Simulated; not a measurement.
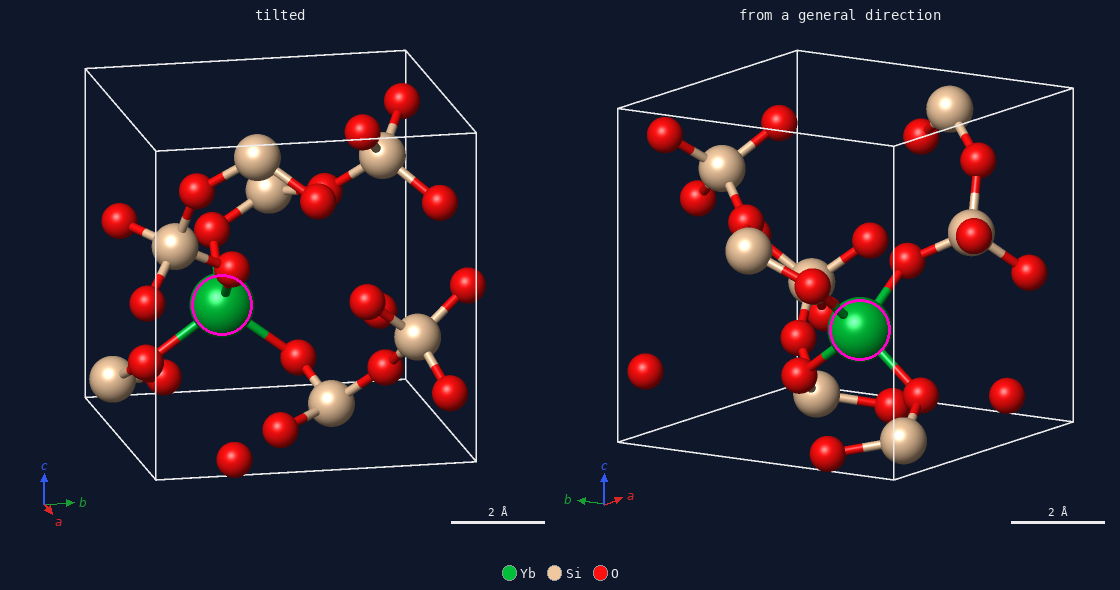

Figure: ball-and-stick view slightly off an axis and from a general direction. Atoms at the boundary of the supercell (the box) are drawn once for each face, edge or corner they touch. The host is SiO₂, in a cell of 24 sites, and the cell carries a charge of -1. A ring marks the defect's site.

Question: What imperfection does the supercell contain?

Answer: Ytterbium on a silicon site (a substitutional impurity). It is bonded to four O in a tetrahedral arrangement at about 2.1 Å.

The atoms were relaxed in the host's cell with DFT PBE+U, scalar-relativistic, plane waves, PAW.

Run time: the PBE+U relaxation behind this (24 atoms in its input) took 19 s (wall time) on 8 threads of Arm Neoverse V2, with a peak memory of 0.95 GiB. The machine was shared, so the time is rough. The program was a development build.
